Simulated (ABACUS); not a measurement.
# Electronic-structure run, with input and output: CdF2 (part 2 of 2)

CdF2 (Fm-3m, 3 atoms in the cell); Kohn-Sham DFT of a periodic cell, PBEsol, GBRV ultrasoft 1.5 PBEsol, no spin polarisation (ABACUS 3.10.1); cutoff 544.23 eV, 7×7×7 k-mesh, fermi-dirac of 0.05 eV. The structure derives from an entry of the Crystallography Open Database.

Geometry of the input (Å; fractional positions):
```
0.0000  2.6940  2.6940
2.6940  0.0000  2.6940
2.6940  2.6940  0.0000
Cd 0.0000  0.0000  0.0000
F  0.7500  0.7500  0.7500
F  0.2500  0.2500  0.2500
```

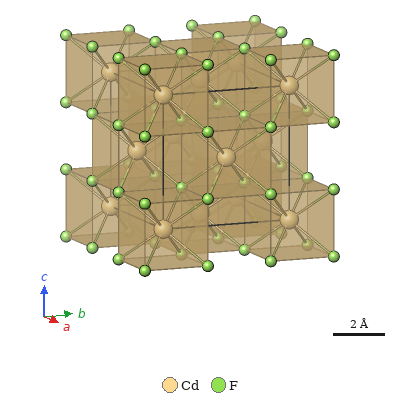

Figure 1. The structure (polyhedral view of the cell 4 times as large as that of the calculation, set on its symmetry axes, seen slightly off an axis; polyhedra are completed across the faces of the cell). An atom can appear more than once, as a periodic image.

### Output, continued
```
 number of pseudo atomic orbitals for Cd is 3
WARNING: norm of atomic wavefunction # 2 of atomic type Cd is 0.999991, renormalized
WARNING: norm of atomic wavefunction # 3 of atomic type Cd is 0.999052, renormalized

 number of pseudo atomic orbitals for F is 2

 -------------------------------------------
 SELF-CONSISTENT
 -------------------------------------------
                                 init_chg = atomic

 PW ALGORITHM --------------- ION=   1  ELEC=   1--------------------------------

 Notice: Threshold on eigenvalues was too large.
 hsover_error=0.26 > DRHO=0.0906115
 Origin diag ethr = 0.01
 New diag ethr = 0.000348506

 Density error is 0.0921912631082
                          Error Threshold = 0.000348505807334
----------------------------------------------------------
     Energy           Rydberg                 eV
----------------------------------------------------------
 E_KohnSham     -211.6405815276      -2879.5178368086
 E_Harris       -210.1267549891      -2858.9211701022
 E_Fermi        0.4275100289         5.8165723449
----------------------------------------------------------

 PW ALGORITHM --------------- ION=   1  ELEC=   2--------------------------------

 Density error is 0.058302594834
                          Error Threshold = 0.000354581781185
----------------------------------------------------------
     Energy           Rydberg                 eV
----------------------------------------------------------
 E_KohnSham     -211.6592837573      -2879.7722936985
 E_Harris       -213.2207235566      -2901.0167720522
 E_Fermi        0.4696035417         6.3892839675
----------------------------------------------------------

 PW ALGORITHM --------------- ION=   1  ELEC=   3--------------------------------

 Density error is 0.00167079596697
                          Error Threshold = 0.000224240749362
----------------------------------------------------------
     Energy           Rydberg                 eV
----------------------------------------------------------
 E_KohnSham     -211.6711855621      -2879.9342260593
 E_Harris       -211.5067060044      -2877.6963668703
 E_Fermi        0.4686578028         6.3764165299
----------------------------------------------------------

 PW ALGORITHM --------------- ION=   1  ELEC=   4--------------------------------

 Density error is 6.05422319524e-06
                          Error Threshold = 6.42613833452e-06
----------------------------------------------------------
     Energy           Rydberg                 eV
----------------------------------------------------------
 E_KohnSham     -211.6713816129      -2879.9368934679
 E_Harris       -211.6722482466      -2879.9486846241
 E_Fermi        0.4750414257         6.4632701752
----------------------------------------------------------

 PW ALGORITHM --------------- ION=   1  ELEC=   5--------------------------------

 Density error is 9.92580008086e-07
                          Error Threshold = 2.32854738278e-08
----------------------------------------------------------
     Energy           Rydberg                 eV
----------------------------------------------------------
 E_KohnSham     -211.6713842302      -2879.9369290775
 E_Harris       -211.6670508591      -2879.8779705394
 E_Fermi        0.4750338851         6.4631675798
----------------------------------------------------------

 PW ALGORITHM --------------- ION=   1  ELEC=   6--------------------------------

 Density error is 5.14201979642e-08
                          Error Threshold = 3.81761541572e-09
----------------------------------------------------------
     Energy           Rydberg                 eV
----------------------------------------------------------
 E_KohnSham     -211.6713844813      -2879.9369324947
 E_Harris       -211.6716172317      -2879.9400992254
 E_Fermi        0.4751199589         6.4643386750
----------------------------------------------------------

 PW ALGORITHM --------------- ION=   1  ELEC=   7--------------------------------

 Density error is 5.45832393887e-09
                          Error Threshold = 1.9776999217e-10
----------------------------------------------------------
     Energy           Rydberg                 eV
----------------------------------------------------------
 E_KohnSham     -211.6713845036      -2879.9369327975
 E_KS(sigma->0) -211.6713845036      -2879.9369327975
 E_Harris       -211.6710700444      -2879.9326543616
 E_band         -1.8194018293        -24.7542318296
 E_one_elec     -60.0567112968       -817.1134767769
 E_Hartree      51.8774173371        705.8284733092
 E_xc           -57.5675528974       -783.2467393206
 E_Ewald        -145.9245376466      -1985.4051900092
 E_entropy(-TS) -0.0000000000        -0.0000000000
 E_descf        0.0000000000         0.0000000000
 E_exx          0.0000000000         0.0000000000
 E_Fermi        0.4751423259         6.4646429932
----------------------------------------------------------

 charge density convergence is achieved
 final etot is -2879.9369328 eV
 EFERMI = 6.4646429932 eV

 STATE ENERGY(eV) AND OCCUPATIONS    NSPIN == 1
 1/5 kpoint (Cartesian) = 0.0000 0.0000 0.0000 (1139 pws)
       1       -16.0774     0.00583090
       2       -14.9461     0.00583090
       3      -0.960238     0.00583090
       4      -0.960238     0.00583090
       5      -0.960238     0.00583090
       6       0.297451     0.00583090
       7       0.297451     0.00583090
       8        3.63854     0.00583090
       9        3.63854     0.00583090
      10        3.63854     0.00583090
      11        4.18393     0.00583090
      12        4.18393     0.00583090
      13        4.18393     0.00583090
      14        7.54739    2.29662e-12
      15        17.1285        0.00000
      16        17.1285        0.00000
      17        17.1285        0.00000
      18        22.0252        0.00000
      19        24.4235        0.00000
      20        24.4235        0.00000
      21        27.9244        0.00000
      22        27.9244        0.00000
      23        27.9244        0.00000

 2/5 kpoint (Cartesian) = 0.10102 0.10102 0.10102 (1131 pws)
       1       -16.0117      0.0466472
       2       -15.0034      0.0466472
       3      -0.883178      0.0466472
       4      -0.883178      0.0466472
       5      -0.742879      0.0466472
       6       0.273921      0.0466472
       7       0.273921      0.0466472
       8        3.04702      0.0466472
       9        3.50670      0.0466472
      10        3.50670      0.0466472
      11        4.00831      0.0466472
      12        4.19174      0.0466472
      13        4.19174      0.0466472
      14        8.30209    5.11617e-18
      15        16.2499    4.73315e-87
      16        17.4297        0.00000
      17        17.4297        0.00000
      18        23.2595        0.00000
      19        23.9063        0.00000
      20        23.9063        0.00000
      21        27.5672        0.00000
      22        27.8955        0.00000
      23        27.8955        0.00000

 3/5 kpoint (Cartesian) = 0.20203 0.20203 0.20203 (1125 pws)
       1       -15.8374      0.0466472
       2       -15.1558      0.0466472
       3      -0.720899      0.0466472
       4      -0.720899      0.0466472
       5      -0.175979      0.0466472
       6       0.268869      0.0466472
       7       0.268869      0.0466472
       8        2.22565      0.0466472
       9        3.15306      0.0466472
      10        3.15306      0.0466472
      11        3.30952      0.0466472
      12        4.23093      0.0466472
      13        4.23093      0.0466472
      14        9.87959    1.01620e-31
      15        14.9331    1.29665e-75
      16        18.1667        0.00000
      17        18.1667        0.00000
      18        23.1660        0.00000
      19        23.1660        0.00000
      20        23.8940        0.00000
      21        26.4021        0.00000
      22        27.8463        0.00000
      23        27.8463        0.00000

 4/5 kpoint (Cartesian) = 0.30305 0.30305 0.30305 (1143 pws)
       1       -15.6094      0.0466472
       2       -15.3632      0.0466472
       3      -0.620704      0.0466472
       4      -0.620704      0.0466472
       5       0.348430      0.0466472
       6       0.348430      0.0466472
       7       0.437882      0.0466472
       8        1.81548      0.0466472
       9        2.49104      0.0466472
      10        2.81102      0.0466472
      11        2.81102      0.0466472
      12        4.26921      0.0466472
      13        4.26921      0.0466472
      14        11.3863    8.31791e-45
      15        13.8415    3.92929e-66
      16        18.8411        0.00000
      17        18.8411        0.00000
      18        22.7569        0.00000
      19        22.7569        0.00000
      20        23.2107        0.00000
      21        25.7389        0.00000
      22        27.8354        0.00000
      23        27.8354        0.00000

 5/5 kpoint (Cartesian) = 0.0000 0.0000 0.20203 (1138 pws)
       1       -15.9919      0.0349854
       2       -15.0191      0.0349854
       3      -0.845848      0.0349854
       4      -0.845848      0.0349854
       5      -0.685130      0.0349854
       6       0.182685      0.0349854
       7       0.319922      0.0349854
       8        2.92084      0.0349854
       9        3.34472      0.0349854
      10        3.34472      0.0349854
      11        4.17616      0.0349854
      12        4.21831      0.0349854
      13        4.21831      0.0349854
      14        8.47791    1.13979e-19
      15        16.0918    8.38330e-86
      16        17.4772        0.00000
      17        17.4772        0.00000
      18        22.3954        0.00000
      19        24.4235        0.00000
      20        24.5652        0.00000
      21        27.0746        0.00000
      22        28.2277        0.00000
      23        28.2277        0.00000

------------------------------------------------------------------------------------------
 TOTAL-FORCE (eV/Angstrom)
------------------------------------------------------------------------------------------
                       Cd1         0.0000000000         0.0000000000         0.0000000000
                        F1         0.0000000000         0.0000000000         0.0000000000
                        F2         0.0000000000         0.0000000000         0.0000000000
------------------------------------------------------------------------------------------

----------------------------------------------------------------
 TOTAL-STRESS (KBAR)
----------------------------------------------------------------
        -2.9845236166         0.0000000000         0.0000000000
         0.0000000000        -2.9845236166         0.0000000000
        -0.0000000000         0.0000000000        -2.9845236166
----------------------------------------------------------------
 TOTAL-PRESSURE: -2.984524 KBAR

 --------------------------------------------
 !FINAL_ETOT_IS -2879.9369327975059605 eV
 --------------------------------------------
```

Command: `OMP_NUM_THREADS=1 mpirun -np 4 abacus > log`.
